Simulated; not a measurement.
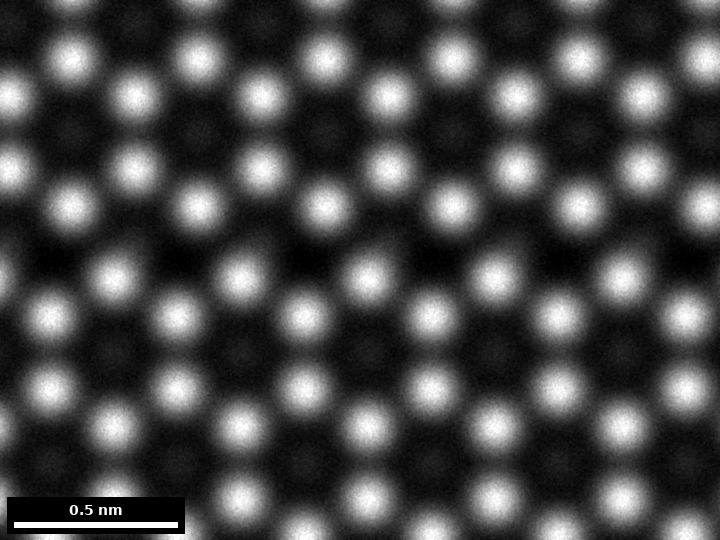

Dark-field STEM-like image of MgBr2 (P-3m1, No. 164) along [001]. Simulation: incoherent imaging, intensity Z^1.8 per atom, probe width 1.27 Å, thin sample. The probe carries 25 % of its weight in a tail 2.5 times as wide. Shot noise was added.

One planar defect was built into the perfect crystal by geometry alone, without relaxation. Host structure: coordinates from a relaxation with the program, DFT PBE, scalar-relativistic, plane waves, PAW.

**Find the planar defect and say what kind it is.**

A planar fault (a stacking fault or antiphase boundary) runs horizontally about 8 Å below the top edge. The part above it is shifted along the boundary by 2/3 of the 3.88 Å repeat of the rows (2.6 Å to the right, the same as 1.3 Å to the left); both parts keep the same orientation.

Cost: the PBE cell relaxation behind this (3 atoms in its input) took 4.3 s of wall time on 8 threads (processor not recorded). The program was a development build.
